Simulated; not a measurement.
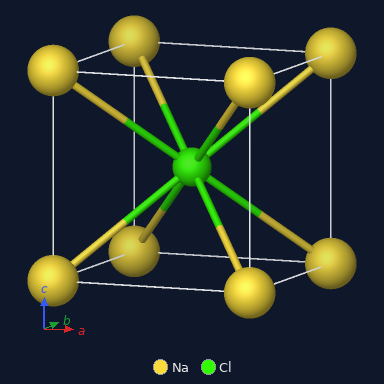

System: NaCl, space group Pm-3m (No. 221). The picture shows the conventional cell.

Structure:
```
CELL_PARAMETERS angstrom
3.50791 0.00000 0.00000
0.00000 3.50791 0.00000
0.00000 0.00000 3.50791
ATOMIC_POSITIONS crystal
Na 0.00000 0.00000 0.00000
Cl 0.50000 0.50000 0.50000
```

One of the inputs:
```
crystal:
  lattice:
    - [3.5079130194, 0.0, 0.0]
    - [0.0, 3.5079130194, 0.0]
    - [0.0, 0.0, 3.5079130194]
  atoms:
    - { symbol: Na, position: [0.0, 0.0, 0.0] }
    - { symbol: Cl, position: [0.5, 0.5, 0.5] }
basis:
  ecutwfc: 420
  ecutrho_ratio: 4
kpoints:
  mp_grid: { grid: [12, 12, 12] }
  band_path:
    path:
      - [[0.0, 0.0, 0.0], [0.0, 0.5, 0.0], [0.5, 0.5, 0.0], [0.0, 0.0, 0.0], [0.5, 0.5, 0.5], [0.0, 0.5, 0.0]]
      - [[0.5, 0.5, 0.5], [0.5, 0.5, 0.0]]
    npoints: 14
hamiltonian:
  xc: pbe
scf:
  occupations: { method: gaussian, width: 0.05 }
  n_extra_bands: 11
output:
  forces: true
  stress: true
  eigenvalues: true
  populations: true
  dos: { projected: true, de: 0.02, nscf_kmesh: { grid: [18, 18, 18] } }
  bader: true
  write_density: true
  write_potential: true
  elf: true
  volumetric_format: npy
```

Run as:
```bash
dft run input.yaml --threads 4 --pin off --max-ram 7168MiB --backend cpu --events-out ev --progress --plain --runs-dir out
```

Method: plane-wave density functional theory, PAW datasets, Gaussian smearing 0.05 eV: equation of state, the given cell scaled in volume with shape and atoms relaxed at each volume (as far as symmetry leaves them free); third-order Birch-Murnaghan fit. Level: PBE, no spin polarisation.

```
     setting     value
     PAW set    soft_2
 wave cutoff    420 eV
      k mesh  12×12×12
symmetry use  detected
```

V(given) is 21.58 Å³/atom.

What does the calculation give for the energy above the given cell and pressure against V/V(given)? The V/V(given) takes the values 0.96, 0.98, 1.00, 1.02, 1.04.

A third-order Birch–Murnaghan fit gives V0 = 21.56 Å³/atom, B0 = 25.7 GPa and B′ = 4.6. The energy above the given cell is 2.86 meV/atom at V/V(given) 0.96 and 2.69 meV/atom at 1.04; the lowest computed point is at V/V(given) 1.00 (0.00 meV/atom), and no other minimum shows among the points. The pressure falls from 1.128 GPa at V/V(given) 0.96 to −0.941 GPa at 1.04, and changes sign near 1.00.

```
V/V(given)  energy above the given cell (meV/atom)  pressure (GPa)
      0.96                                    2.86           1.128
      0.98                                    0.66           0.520
      1.00                                    0.00          -0.023
      1.02                                    0.73          -0.508
      1.04                                    2.69          -0.941
```

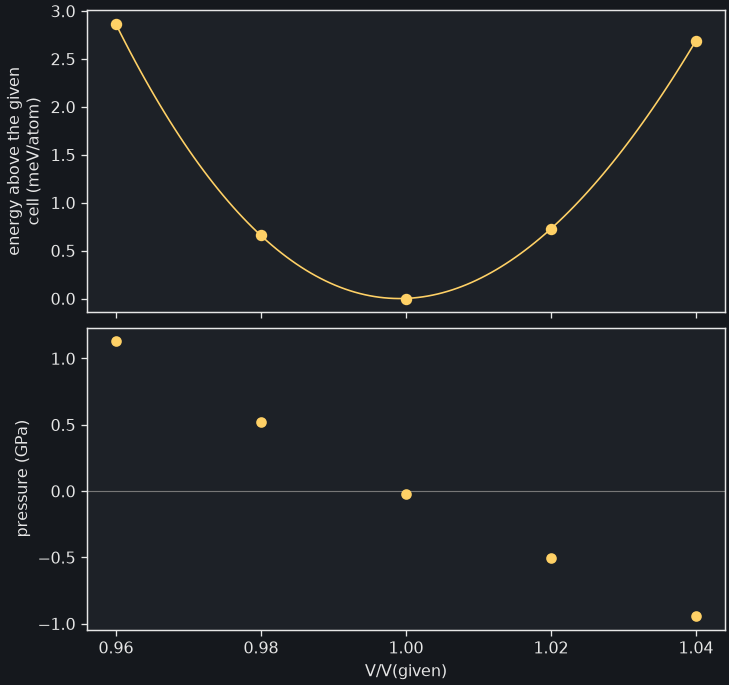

Timing: 5 of the runs behind this (PBE single point; inputs of 2 atoms) needed 0.65 to 3.9 s of wall time each (median 0.67 s), on 4 threads of Arm Neoverse V2. The hosts were shared, so the times are rough. The program was a development build.
